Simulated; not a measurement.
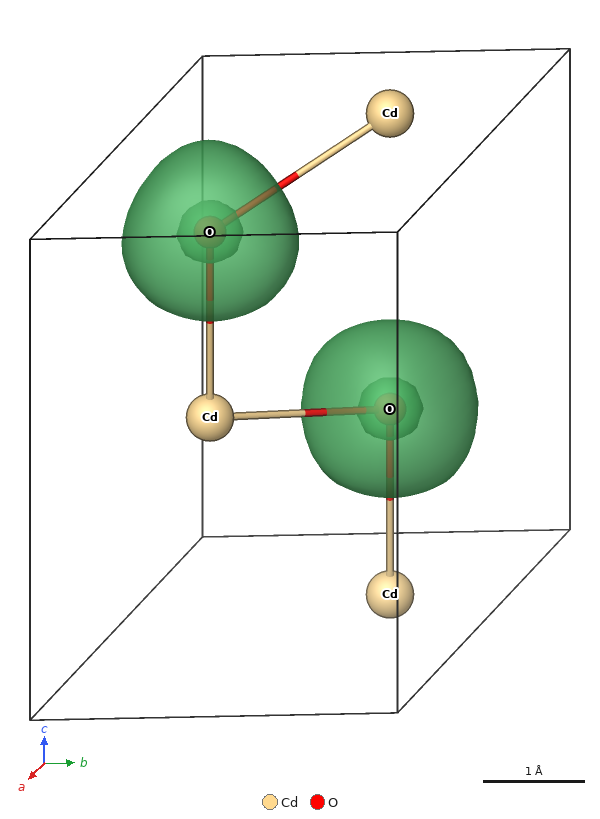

*CdO. Isosurface of the electron localisation function at 0.65 (green), seen at an oblique angle. Only the valence region is drawn (cores and ρ < 0.01 e/Å³ removed). Sticks mark near contacts.*

Space group P6₃mc.

Theory: DFT PBE, scalar-relativistic, plane waves, PAW.

Core electrons are frozen (PAW), and the valence fields are smoothed inside the atomic spheres.

What do the ELF domains correspond to?

Answer. The surface consists of two regions wrapped around O (the valence shell of each), counted in one cell of 4 atoms. Regions shared between cells count once.

Values along some short contacts:
Cd–O (2.22 Å): the ELF peaks at about 0.85 in the valence shell of O, 0.6 Å from its nucleus, and drops to about 0.10 between the two atoms: no shared electron pair shows on this line.

Run time: a run of the PBE cell relaxation behind this (4 atoms in its input) needed 15 s (wall time) on one thread of AMD EPYC 9R45 (Zen 5), with a peak memory of 0.49 GiB. The host was shared with other jobs. The program was a development build.
